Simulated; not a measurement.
Consider TiOs.

Input

```
crystal:
  lattice:
    - [3.1803748141, 0.0, 0.0]
    - [0.0, 3.1803748141, 0.0]
    - [0.0, 0.0, 3.1803748141]
  atoms:
    - { symbol: Ti, position: [0.5, 0.5, 0.5] }
    - { symbol: Os, position: [0.0, 0.0, 0.0] }
basis:
  ecutwfc: 500
kpoints:
  mp_grid: { grid: [14, 14, 14] }
hamiltonian:
  xc: r2scan
scf:
  occupations: { method: gaussian, width: 0.1 }
output:
  forces: true
  stress: true
  eigenvalues: true
  write_density: true
  write_potential: true
  elf: true
  volumetric_format: npy
```

Launched as:

```sh
dft run input.yaml --threads 1 --pin off --max-ram 2560MiB --backend cpu --events-out ev --progress --plain --runs-dir out
```

Below, planes, directions and counts refer to the conventional cell (a = 3.18 Å, b = 3.18 Å, c = 3.18 Å, α = 90.00°, β = 90.00°, γ = 90.00°).

Space group Pm-3m; changed on purpose from its base cell (volume × 1.10); computed pressure about −20 GPa in this cell; computed without spin polarisation.

Method: DFT r2SCAN, scalar-relativistic, plane waves, PAW.

Q: What can the converged valence pseudo-density and electron localisation function tell about the bonding?

A: Ti–Os (2.75 Å): ρ is about 0.34 e/Å³ halfway, with its minimum of 0.3 e/Å³ about 1.2 Å from Ti; the ELF is about 0.35 at the midpoint.

Q: Does the calculation make it a metal, or give it a gap?

A: It has no gap at the Fermi level in this calculation.

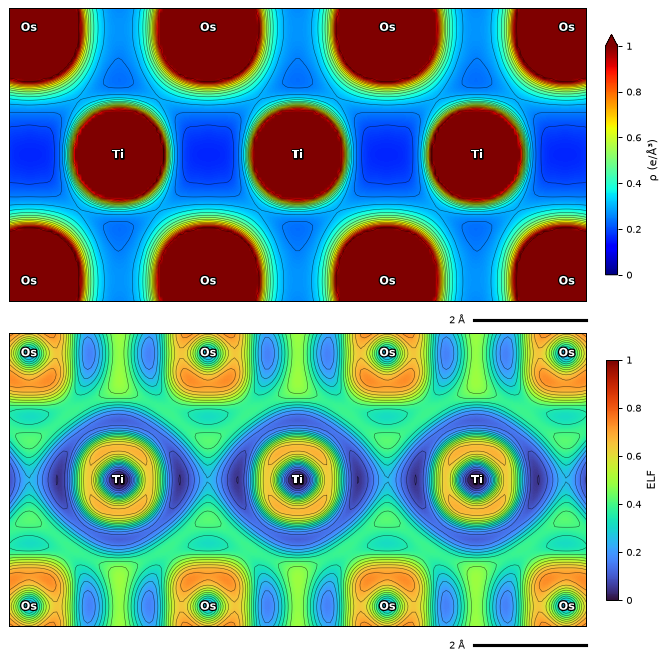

Computed valence pseudo-density and electron localisation function on the (11̄0) plane of the conventional cell, in this order. 

Run time: the r2SCAN single point behind this (2 atoms in its input) needed 13 s (wall time) on one thread of Arm Neoverse V1, with a peak memory of 0.43 GiB. The host was shared with other jobs. The program was a development build.
